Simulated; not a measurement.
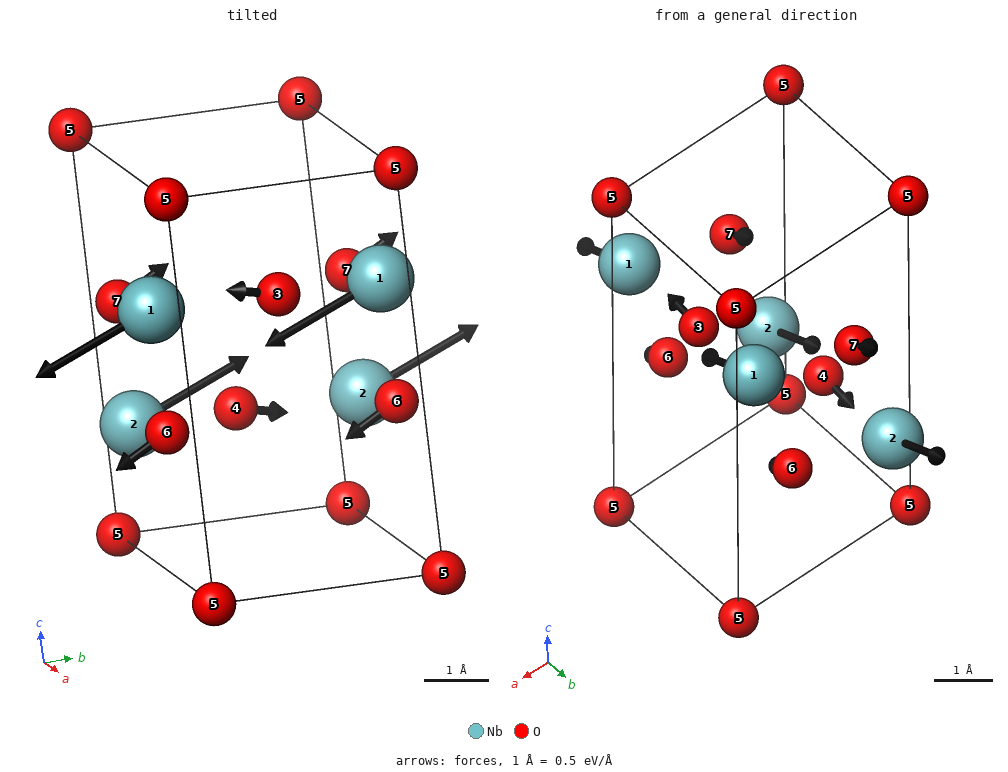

The figure gives a spheres-only picture of the atoms, viewed slightly off an axis and from a general direction. The parallelepiped is the cell (the run's own, in a reduced setting). The arrows are the computed forces on the atoms.

System: Nb$_{2}$O$_{5}$. Level of theory: DFT r2SCAN, scalar-relativistic, plane waves, PAW. Settings were a basis cut at 500 eV, k-points about 0.30 Å⁻¹ apart, Gaussian smearing of 0.05 eV, no spin polarisation.

> Could this be the end point of a relaxation?

No. The atoms still feel forces of up to about 0.84 eV/Å, far above a usual threshold of 0.01 to 0.03 eV/Å.

> Which atom is furthest from force balance?

Nb1 and Nb2, about 0.84 eV/Å.

The initial geometry was a structure listed in the Materials Project. The cell was then strained or its atoms displaced on purpose. A calculation with the program used it as input.

The r2SCAN single point behind this (7 atoms in its input) took 19 s of wall time on 2 threads of Arm Neoverse V2, with a peak memory of 0.77 GiB. The host was shared, so the time is rough. The program was a development build.
